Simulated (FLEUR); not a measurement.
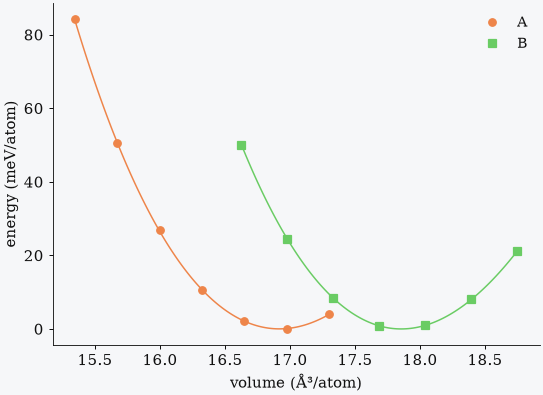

The figure compares two calculations of the energy against volume, each curve from its own zero. The first is for InRh, space group Pm-3m (No. 221).

The cell holds 2 atoms.

Computed with FLEUR MaX-R8.1 (later development tree): all-electron LAPW DFT, no spin polarisation; energies at scaled volumes of the given cell, shape and fractions fixed, counted from the fit's minimum, third-order Birch-Murnaghan fit. Level: PBE.

k mesh 8×8×8; occupations Fermi–Dirac; smearing width 0.05 eV; potentials all electron; program settings basis FLAPW, kmax 3.8 1/bohr.

In the second, In is replaced by Zr on all its sites, which gives ZrRh in the same structure.

### Which of A and B is the second calculation, and what did the change do?

B. The equilibrium volume rises from 16.92 to 17.86 Å³/atom (+5.6 %) and the bulk modulus rises from 152 to 166 GPa (+9.2 %).

V0 and the bulk modulus come from third-order Birch–Murnaghan fits.
